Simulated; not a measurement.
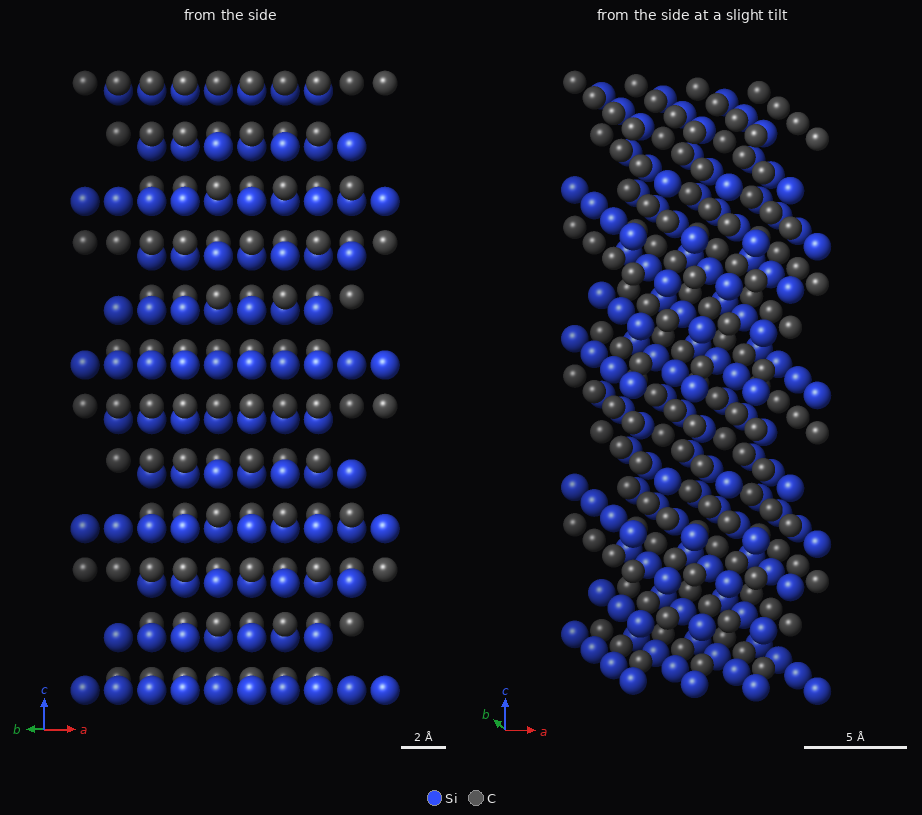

A spheres-only picture of a periodic slab, seen from the side and from the side at a slight tilt. The surface normal points up in side views; the vacuum is left out. 3×3 cells are drawn in the plane, with atoms at the edges repeated.

The cell holds 12 Si, 12 C. The slab was cut from bulk SiC (P6_3mc).

What is the slab's thickness, atom centre to atom centre?

Answer. About 28 Å from the lowest to the highest atom.

Which surface of the bulk crystal is this?

Answer. (0 0 1).

The calculation: DFT PBE, scalar-relativistic, plane waves, PAW, with cutoff 420 eV, a 9×9×1 k-point grid, Gaussian smearing of 0.05 eV, no spin polarisation.

Estimate the work function for the two faces.

Answer. 5.59 eV at the top and 3.83 eV at the bottom.

The initial geometry was a structure listed in the Materials Project, from which a slab was cut. The atoms were relaxed in a fixed cell with DFT PBE, scalar-relativistic, plane waves, PAW.

The PBE relaxation behind this (24 atoms in its input) needed 64 s of wall time on 4 threads of Intel Xeon 6975P-C (Granite Rapids), with a peak memory of 1 GiB. The host was shared, and the program was a development build.
